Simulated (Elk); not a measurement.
## A series of single points on HfN

System: HfN (Fm-3m, 2 atoms in the cell).
Method: Kohn-Sham DFT of a periodic cell, PBEsol, APW+lo converged, no spin polarisation (Elk 11.2.3 (patched build)).

The 7 runs differ only in the geometry, by an even scaling of the cell at fixed fractional positions. The structure derives from an entry of the Crystallography Open Database.

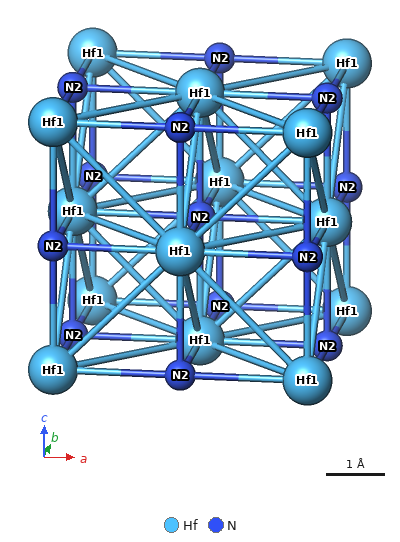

Figure 1. The structure of run 4 (ball-and-stick view of the cell 4 times as large as that of the calculation, set on its symmetry axes, seen at an oblique angle; atoms are numbered from 1 in the order of the input). An atom can appear more than once, as a periodic image.

**Input of run 4**
```
tasks
  0

xctype
  22

rgkmax
  10.0

gmaxvr
  20.0

lmaxapw
  10

lmaxo
  8

nrmtscf
  1.5

nxlo
  2

lorbcnd
  .true.

nempty
  8

epspot
  1e-06

epsengy
  1e-05

maxscl
  120

stype
  3

swidth
  0.001837466

tforce
  .true.

sppath
  './'

avec
  0.00000000000 4.26322213716 4.26322213716
  4.26322213716 0.00000000000 4.26322213716
  4.26322213716 4.26322213716 0.00000000000

atoms
  2
  'Hf.in'
  1
  0.0000000000 0.0000000000 0.0000000000   0.000 0.000 0.000
  'N.in'
  1
  0.5000000000 0.5000000000 0.5000000000   0.000 0.000 0.000

ngridk
  10 10 10
```

Command:
```bash
OMP_NUM_THREADS=2 elk
```

Run 6 has the same physical settings and fractional positions; its lattice vectors (Å) are:
```
   0.000000    2.285688    2.285688
   2.285688    0.000000    2.285688
   2.285688    2.285688    0.000000
```

**Results, with one run withheld**

| run | volume per atom (Å³) | free energy per atom, from the lowest run given (meV) |
| --- | --- | --- |
| 1 | 10.793 | 31.35 |
| 2 | 11.023 | 11.46 |
| 3 | 11.252 | 1.35 |
| 4 | 11.482 | 0.00 |
| 5 | 11.712 | 6.56 |
| 6 | 11.941 | ? |
| 7 | 12.171 | 40.27 |

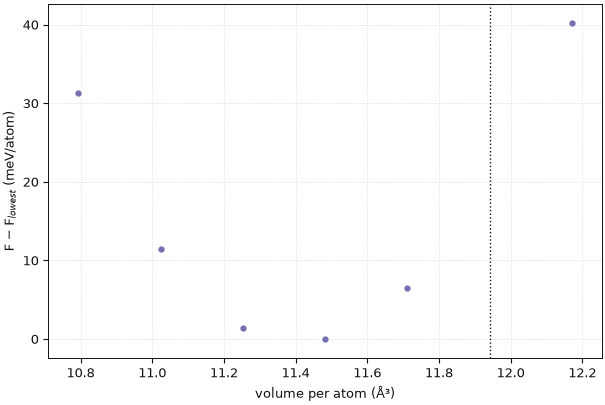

Figure 2. Free energy per atom of the runs given; the dotted line marks run 6.

Fit the runs given and predict run 6.

A cubic polynomial in V^(−2/3) (the Birch–Murnaghan form), fitted to the 6 runs given, misses them by at most 0.01 meV per atom. With x = V^(−2/3) − 0.19753 Å⁻², it reads F = −0.45743 + 176.2 x + 5.8237e+05 x² + 3.1674e+05 x³ (meV per atom). At run 6 it gives 20.18 meV per atom, and the run itself gives 20.21. The fit has its minimum at 11.404 Å³ per atom, where V d²F/dV² gives 283 GPa: the bulk modulus at this level, since symmetry fixes the shape and the positions.

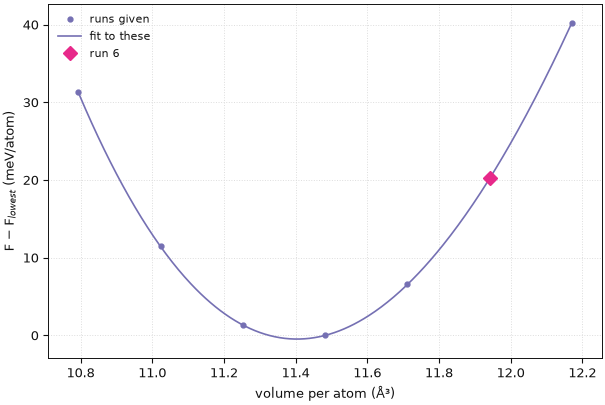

Figure 3. The fit and the withheld run.

**End of the output (run 6)**
```
[...]

Charges :
 core                        :    48.00000000
 valence                     :    31.00000000
 interstitial                :    3.583992769
 muffin-tins (core leakage)
  species : 1 (Hf)
   atom 1                    :    69.60178143     (  0.5215763373E-05)
  species : 2 (N)
   atom 1                    :    5.814225798     (  0.1550575760E-05)
 total in muffin-tins        :    75.41600723
 total calculated charge     :    78.99979465
 total charge                :    79.00000000
 error                       :   0.2053491432E-03

┌──────────────────────────────┐
│ Self-consistent loop stopped │
└──────────────────────────────┘

Wrote STATE.OUT

Warning : forces can be off the total's slope at a low rgkmax or by a GGA

Forces :
 species :    1 (Hf)
  atom :    1
   Hellmann-Feynman          :    -0.00000000    0.00000000    0.00000000
   IBS                       :     0.00000000    0.00000000   -0.00000000
   total force               :    -0.00000000    0.00000000    0.00000000
   total magnitude           :     0.00000000
 species :    2 (N)
  atom :    1
   Hellmann-Feynman          :     0.00000000    0.00000000    0.00000000
   IBS                       :    -0.00000000   -0.00000000   -0.00000000
   total force               :     0.00000000   -0.00000000   -0.00000000
   total magnitude           :     0.00000000
```

The program warns: forces can be off the total's slope: 2 to 8 per cent in diamond at rgkmax 7 and under, 4e-4 Ha/bohr in iron by PBE: check them with a larger rgkmax. Spin–orbit coupling is left out, which matters for Hf. The cell holds an odd number of electrons but the run has no spin polarisation.

Time and hardware: 7 timed runs behind this (PBEsol equation of state; inputs of 2 atoms) took 55 to 65 s of wall time each (median 62 s), on 2 threads of Arm Neoverse V1. The hosts were shared, so the times are rough.
